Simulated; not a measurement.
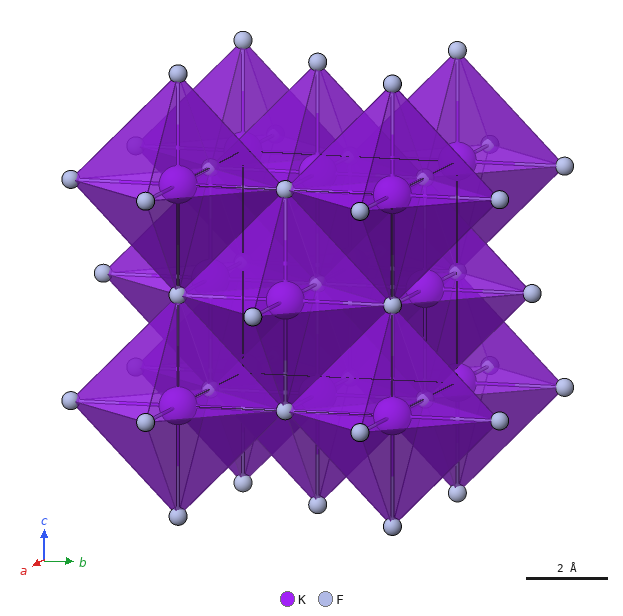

We look at a polyhedral model of the crystal slightly off an axis. The frame is the conventional unit cell; atoms at its boundary are shown with their periodic copies. Some atoms of the next cells are drawn as well.

KF, rock salt (NaCl type), space group Fm-3m (No. 225), a = 5.584 Å, b = 5.584 Å, c = 5.584 Å, α = 90.00°, β = 90.00°, γ = 90.00°. The cell started as a structure based on an entry of the Crystallography Open Database. The cell was then strained or its atoms displaced on purpose. It was run through an electronic-structure code as a DFT input.

This one geometry was computed with an electronic-structure code (DFT, plane waves, PAW) at three levels of theory: r2SCAN, HSE06 and PBE. It was relaxed with r2SCAN and then strained.

Q: Which level gives the highest pressure at this volume, and what does that say about its equilibrium volume?

A: Highest: PBE (-2.1 GPa), which points to the largest equilibrium volume. Lowest, with the smallest volume: r2SCAN (-3.6 GPa). Levels within 0.5 GPa of each other can't be told apart.

Q: How does the band gap change with the level of theory?

A: PBE: a gap of 5.54 eV, direct; r2SCAN: a gap of 6.18 eV, direct; HSE06: a gap of 7.48 eV, direct.

Q: Collect the results in a table.

A:
| level | cutoff (eV) | k-mesh of the run's cell | gap (eV) | pressure (GPa) |
| --- | --- | --- | --- | --- |
| r2SCAN | 500 | 8×8×8 | 6.18 | -3.6 |
| HSE06 | 420 | 6×6×6 | 7.48 | -2.8 |
| PBE | 420 | 8×8×8 | 5.54 | -2.1 |

Gaps are taken on the k-mesh, the band path or extra points of each run.

Wall time of the runs with 2 atoms in the input: PBE single point, 0.86 s; r2SCAN single point, 1.7 s; HSE06 single point, 20 s. They ran on 4 threads of Arm Neoverse V1. Launch command: `dft run input.yaml --threads 4 --pin off --max-ram 4608MiB --backend cpu --events-out ev --progress --plain --runs-dir out`. The times give a sense of scale, and aren't a controlled comparison. The hosts were shared, so the times are rough. The program was a development build.
